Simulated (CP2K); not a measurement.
# Ti2Ag (I4/mmm) in CP2K: reference runs

Aim: a first look at Ti2Ag with PBEsol, on the cell as given.

All numbers are computed with CP2K 2026.2; they aren't measurements. Logs are shortened: lines on timing, memory, paths and dates and some standing lists are left out, and cuts for length are marked.

## 1. The crystal as given

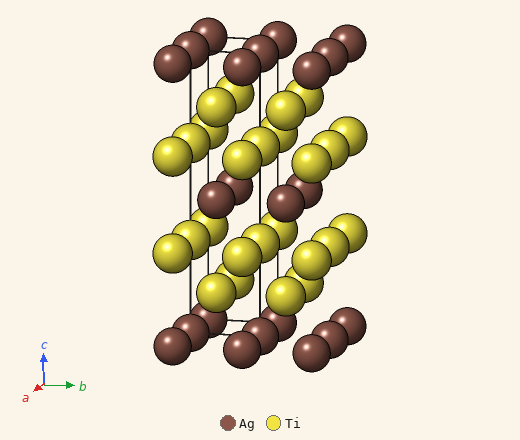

The structure, seen slightly off an axis (silver brown, titanium yellow).

The cell comes from a database or a generator and needn't be the stable form of this composition.

## 2. Single point, PBEsol

Input file ti2ag_scf.inp:

```
&GLOBAL
  PROJECT ti2ag_scf
  RUN_TYPE ENERGY_FORCE
  PRINT_LEVEL LOW
&END GLOBAL
&FORCE_EVAL
  METHOD QS
  STRESS_TENSOR ANALYTICAL
  &DFT
    BASIS_SET_FILE_NAME BASIS_MOLOPT_UZH
    POTENTIAL_FILE_NAME POTENTIAL_UZH
    &MGRID
      CUTOFF 450
      REL_CUTOFF 60
      NGRIDS 5
    &END MGRID
    &QS
      METHOD GPW
      EPS_DEFAULT 1.0E-10
    &END QS
    &KPOINTS
      SCHEME MONKHORST-PACK 13 13 13
      GAMMA_CENTERED T
      SYMMETRY T
      SYMMETRY_BACKEND SPGLIB
    &END KPOINTS
    &SCF
      SCF_GUESS ATOMIC
      EPS_SCF 1.0E-6
      MAX_SCF 100
      ADDED_MOS 21
      CHOLESKY OFF
      EPS_EIGVAL 1.0E-7
      &DIAGONALIZATION ON
        ALGORITHM STANDARD
      &END DIAGONALIZATION
      &MIXING ON
        METHOD BROYDEN_MIXING
        ALPHA 0.4
        BETA 1.5
        NBUFFER 8
      &END MIXING
      &SMEAR ON
        METHOD FERMI_DIRAC
        ELECTRONIC_TEMPERATURE [K] 580.226
      &END SMEAR
    &END SCF
    &XC
      &XC_FUNCTIONAL
        &GGA_X_PBE_SOL
        &END GGA_X_PBE_SOL
        &GGA_C_PBE_SOL
        &END GGA_C_PBE_SOL
      &END XC_FUNCTIONAL
    &END XC
    &PRINT
      &KPOINTS ON
      &END KPOINTS
      &MULLIKEN ON
      &END MULLIKEN
      &MO ON
        ENERGIES T
        OCCUPATION_NUMBERS T
        &EACH
          QS_SCF 0
        &END EACH
        ADD_LAST NUMERIC
      &END MO
      &LOWDIN ON
      &END LOWDIN
      &HIRSHFELD ON
        SHAPE_FUNCTION DENSITY
      &END HIRSHFELD
    &END PRINT
  &END DFT
  &SUBSYS
    &CELL
      A 6.2680718788 0.0000000000 0.0000000000
      B 4.8840803405 3.9286746244 0.0000000000
      C -5.5760761096 -1.9643373122 2.0826615713
      PERIODIC XYZ
    &END CELL
    &COORD
      Ag  0.0000000000 0.0000000000 0.0000000000
      Ti  7.4887886511 2.6381467328 0.0000000000
      Ti  3.6633635682 1.2905278916 0.0000000000
    &END COORD
    &KIND Ag
      BASIS_SET TZVP-MOLOPT-PBE-GTH-q11
      POTENTIAL GTH-PBE-q11
    &END KIND
    &KIND Ti
      BASIS_SET TZVP-MOLOPT-PBE-GTH-q12
      POTENTIAL GTH-PBE-q12
    &END KIND
    &PRINT
      &ATOMIC_COORDINATES ON
      &END ATOMIC_COORDINATES
      &CELL ON
      &END CELL
      &SYMMETRY ON
      &END SYMMETRY
    &END PRINT
  &END SUBSYS
  &PRINT
    &FORCES ON
    &END FORCES
    &STRESS_TENSOR ON
    &END STRESS_TENSOR
  &END PRINT
&END FORCE_EVAL
```

Potentials or basis: POTENTIAL_UZH Ag GTH-PBE-q11, Ti GTH-PBE-q12; TZVP-MOLOPT-PBE-GTH basis.

Started as:

```sh
$ OMP_NUM_THREADS=1 cp2k.psmp -i ti2ag_scf.inp -o ti2ag_scf.out
```

ti2ag_scf.out:

```text

 CP2K| version string:                                       CP2K version 2026.2
 CP2K| Input file name                                             ti2ag_scf.inp

 GLOBAL| Force Environment number                                              1
 GLOBAL| Basis set file name                                    BASIS_MOLOPT_UZH
 GLOBAL| Potential file name                                       POTENTIAL_UZH
 GLOBAL| MM Potential file name                                     MM_POTENTIAL
 GLOBAL| Coordinate file name                                      __STD_INPUT__
 GLOBAL| Method name                                                        CP2K
 GLOBAL| Project name                                                  ti2ag_scf
 GLOBAL| Run type                                                   ENERGY_FORCE
 GLOBAL| FFT library                                                       FFTW3
 GLOBAL| Diagonalization library                                       ScaLAPACK
 GLOBAL| Cholesky decomposition library                                ScaLAPACK
 GLOBAL| DGEMM library                                                      BLAS
 GLOBAL| Direct generalized diagonalization requested                          F
 GLOBAL| Matrix multiplication library                                 ScaLAPACK
 GLOBAL| Global print level                                                  LOW
 GLOBAL| Total number of message passing processes                             1
 GLOBAL| Number of threads for this process                                    1
 GLOBAL| CPU model name                                                  UNKNOWN

 CELL| Volume [angstrom^3]:                                            51.285989
 CELL| Vector a [angstrom]:       6.268     0.000     0.000   |a| =     6.268072
 CELL| Vector b [angstrom]:       4.884     3.929     0.000   |b| =     6.268072
 CELL| Vector c [angstrom]:      -5.576    -1.964     2.083   |c| =     6.268072
 CELL| Angle (b,c), alpha [degree]:                                   152.823013
 CELL| Angle (a,c), beta  [degree]:                                   152.823013
 CELL| Angle (a,b), gamma [degree]:                                    38.812632
 CELL| Numerically orthorhombic:                                              NO
 CELL| Periodicity                                                           XYZ

 CELL_REF| Volume [angstrom^3]:                                        51.285989
 CELL_REF| Vector a [angstrom     6.268     0.000     0.000   |a| =     6.268072
 CELL_REF| Vector b [angstrom     4.884     3.929     0.000   |b| =     6.268072
 CELL_REF| Vector c [angstrom    -5.576    -1.964     2.083   |c| =     6.268072
 CELL_REF| Angle (b,c), alpha [degree]:                               152.823013
 CELL_REF| Angle (a,c), beta  [degree]:                               152.823013
 CELL_REF| Angle (a,b), gamma [degree]:                                38.812632
 CELL_REF| Numerically orthorhombic:                                          NO
 CELL_REF| Periodicity                                                       XYZ

 GENERATE|  Preliminary Number of Bonds generated:                             0
 GENERATE|  Achieved consistency in connectivity generation.

 *******************************************************************************
 *******************************************************************************
 **            Copyright (C) by CP2K developers group (2000-2026)             **
 *******************************************************************************

 TOTAL NUMBERS AND MAXIMUM NUMBERS

  Total number of            - Atomic kinds:                                   2
                             - Atoms:                                          3
                             - Shell sets:                                     3
                             - Shells:                                        32
                             - Primitive Cartesian functions:                 17
                             - Cartesian basis functions:                    122
                             - Spherical basis functions:                    104

  Maximum angular momentum of- Orbital basis functions:                        3
                             - Local part of the GTH pseudopotential:          2
                             - Non-local part of the GTH pseudopotential:      4

 MODULE QUICKSTEP: ATOMIC COORDINATES IN ANGSTROM

   Atom Kind Element         X             Y             Z       Z(eff)     Mass
      1    1 Ag   47      0.000000      0.000000      0.000000  11.0000 107.8682
      2    2 Ti   22      7.488789      2.638147      0.000000  12.0000  47.8670
      3    2 Ti   22      3.663364      1.290528      0.000000  12.0000  47.8670

 Crystal Symmetry Information
       International Symbol:                                              I4/mmm
       Point Group Symbol:                                                 4/mmm
       Schoenflies Symbol:                                                D4h^17
       Number of Symmetry Operations:                                         16
[... 78 lines left out ...]
 [... further k-points ...]
 *******************************************************************************

 Extrapolation method: initial_guess

 Number of electrons:                                                         35
 Number of occupied orbitals:                                                 18
 Number of molecular orbitals:                                                39

 Number of orbital functions:                                                104
 Number of independent orbital functions:                                    104

 SCF WAVEFUNCTION OPTIMIZATION

  Step     Update method      Time    Convergence         Total energy    Change
  ------------------------------------------------------------------------------
     1 NoMix/Diag. 0.40E+00   38.3     0.83154759      -153.6491990745 -1.54E+02
     2 Broy./Diag. 0.40E+00   28.1     0.34449743      -155.8181784826 -2.17E+00
     3 Broy./Diag. 0.40E+00   28.1     0.03499993      -154.2424346840  1.58E+00
     4 Broy./Diag. 0.40E+00   28.1     0.04085937      -153.1949876375  1.05E+00
     5 Broy./Diag. 0.40E+00   28.1     0.03793660      -152.7677690325  4.27E-01
     6 Broy./Diag. 0.40E+00   28.0     0.00273498      -153.0217969248 -2.54E-01
     7 Broy./Diag. 0.40E+00   28.1     0.00196586      -152.9999521999  2.18E-02
     8 Broy./Diag. 0.40E+00   28.0     0.00104864      -153.0077404773 -7.79E-03
     9 Broy./Diag. 0.40E+00   28.0     0.00016446      -153.0047341988  3.01E-03
    10 Broy./Diag. 0.40E+00   28.1     0.00028831      -153.0061433597 -1.41E-03
    11 Broy./Diag. 0.40E+00   28.5     0.00005157      -153.0060618924  8.15E-05
    12 Broy./Diag. 0.40E+00   28.9     0.00001169      -153.0060655819 -3.69E-06
    13 Broy./Diag. 0.40E+00   28.8     0.00000590      -153.0060811854 -1.56E-05
    14 Broy./Diag. 0.40E+00   29.2     0.00000334      -153.0060890434 -7.86E-06
    15 Broy./Diag. 0.40E+00   28.9     0.00000086      -153.0060920357 -2.99E-06

  *** SCF run converged in    15 steps ***

  Electronic density on regular grids:        -34.9999999969        0.0000000031
  Core density on regular grids:               34.9999999974       -0.0000000026
  Total charge density on r-space grids:        0.0000000006
  Total charge density g-space grids:           0.0000000006

  Overlap energy of the core charge distribution:               0.00000000027325
  Self energy of the core charge distribution:               -272.86241381012690
  Core Hamiltonian energy:                                     73.96493052540808
  Hartree energy:                                              66.04086062315405
  Exchange-correlation energy:                                -20.14884413651554
  Electronic entropic energy:                                  -0.00062523758611
  Fermi energy:                                                 0.36971723614684

  Total energy:                                              -153.00609203566322
  Total energy (extrapolated to T->0):                       -153.00577941687015

 MO| EIGENVALUES AND OCCUPATION NUMBERS FOR K POINT 1
 MO|
 MO|  Index      Eigenvalue [a.u.]        Eigenvalue [eV]             Occupation
 MO|      1              -1.717718             -46.741488               2.000000
 MO|      2              -1.713140             -46.616912               2.000000
 MO|      3              -0.851249             -23.163666               2.000000
 MO|      4              -0.842951             -22.937865               2.000000
 MO|      5              -0.842390             -22.922593               2.000000
 MO|      6              -0.836612             -22.765377               2.000000
[... 616 lines left out ...]
 MO|     38               1.122337              30.540349               0.000000
 MO|     39               1.171711              31.883888               0.000000
 MO| Sum:                                                              34.030243
 MO| E(Fermi):            0.369717 a.u.         10.060518 eV

 [... the levels of further k-points ...]

 !-----------------------------------------------------------------------------!
                     Mulliken Population Analysis

 #  Atom  Element  Kind  Atomic population                           Net charge
       1     Ag       1         11.016241                             -0.016241
       2     Ti       2         11.991881                              0.008119
       3     Ti       2         11.991877                              0.008123
 # Total charge                             35.000000                  0.000000

 !-----------------------------------------------------------------------------!

 !-----------------------------------------------------------------------------!
                           Hirshfeld Charges

  #Atom  Element  Kind  Ref Charge     Population                    Net charge
      1       Ag     1      11.000         10.871                         0.129
      2       Ti     2      12.000         12.064                        -0.064
      3       Ti     2      12.000         12.064                        -0.064

  Total Charge                                                           -0.000
 !-----------------------------------------------------------------------------!

 LOWDIN POPULATION ANALYSIS

 #  Atom  Element  Kind  Atomic population                           Net charge
       1     Ag       1         11.636001                             -0.636001
       2     Ti       2         11.682000                              0.318000
       3     Ti       2         11.681999                              0.318001
 # Total charge                             35.000000                  0.000000

 ENERGY| Total FORCE_EVAL ( QS ) energy [hartree]           -153.006089328410695

 FORCES| Atomic forces [hartree/bohr]
 FORCES|   Atom     x               y               z               |f|
 FORCES|      1 -7.42599107E-09  1.60167311E-09 -6.00451311E-11   7.59699319E-09
 FORCES|      2  2.79224841E-04  9.83608872E-05  1.89472207E-08   2.96042862E-04
 FORCES|      3 -2.79217472E-04 -9.83625088E-05 -1.88870067E-08   2.96036451E-04
 FORCES| Sum    -5.68975738E-11 -1.99599254E-11  1.68867384E-13
 FORCES| Total atomic force                                       6.02972723E-11

 STRESS| Analytical stress tensor [bar]
 STRESS|                        x                   y                   z
 STRESS|      x       -2.64868382289E+04   1.48465955101E+03   4.11125077257E+00
 STRESS|      y        1.48465955101E+03  -3.01782945937E+04   1.45195999361E+00
 STRESS|      z        4.11125077257E+00   1.45195999361E+00  -3.06990444208E+04
 STRESS| 1/3 Trace                                            -2.91213924145E+04
 STRESS| Determinant                                          -2.44709258652E+13

 STRESS| Eigenvectors and eigenvalues of the analytical stress tensor [bar]
 STRESS|                        1                   2                   3
 STRESS| Eigenvalues  -3.07013058505E+04  -3.06990484302E+04  -2.59638229627E+04
 STRESS|      x          -0.332261199963     -0.001376755600      0.943186407633
 STRESS|      y           0.943186171864      0.001136920422      0.332262776454
 STRESS|      z          -0.001529772527      0.999998405977      0.000920782300
```

Wall time 8 min (1 thread of Arm Neoverse V2, shared host); peak memory 0.88 GiB.

Results:

| Item | Value |
| --- | --- |
| Free energy | -4163.5074 eV |
| Pressure | -2.9 GPa |
| Largest force | 0.015 eV/Å |
| Band gap on the k mesh | none (metal or under the smearing width) |
| Mulliken charges | Ag -0.02; Ti +0.01 e |
| Hirshfeld charges | Ag +0.13; Ti -0.06 e |

Forces in eV/Å, atoms in the order of the input:
```
Ag   0.000  0.000  0.000
Ti   0.014  0.005  0.000
Ti  -0.014 -0.005  0.000
```

Caveat: Mulliken charges move with the basis; the potentials were made for another functional, which shifts forces and pressure; the basis of atomic orbitals isn't converged, which shifts pressures, moduli and gaps.
